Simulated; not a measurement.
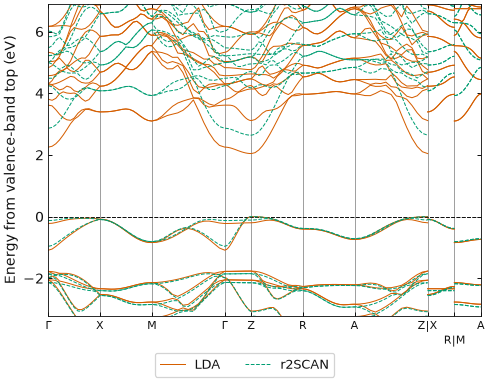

Band structures of SrHI, space group P4/nmm (No. 129), 6 atoms in the cell (a = 4.371 Å, c = 8.450 Å (tetragonal axes)), by two methods on the same cell. Each is counted from its own valence-band top.

**What changes from one method to the other?**

LDA gives a gap of 2.04 eV along the path and r2SCAN gives a gap of 2.64 eV along the path. Over the top 3 filled bands the two differ by 0.04 eV on average.

Settings. LDA: built-in PAW, no spin polarisation, no spin-orbit coupling, 6×6×3 k mesh, 420 eV cutoff, Fermi-Dirac smearing of 0.05 eV. r2SCAN: built-in PAW, no spin polarisation, no spin-orbit coupling, 6×6×3 k mesh, 500 eV cutoff, Fermi-Dirac smearing of 0.05 eV.

Spin-orbit coupling is left out, which matters for I. The PAW data sets were made with another functional. LDA, GGA and most meta-GGA functionals understate gaps.

Wall-clock times with 6 atoms in the input: LDA band structure, 35 s; r2SCAN band structure, 58 s. They ran on one thread of Intel Xeon at 2.3 GHz. The times give a sense of scale, and aren't a controlled comparison. The hosts were shared, so the times are rough. The program was a development build.
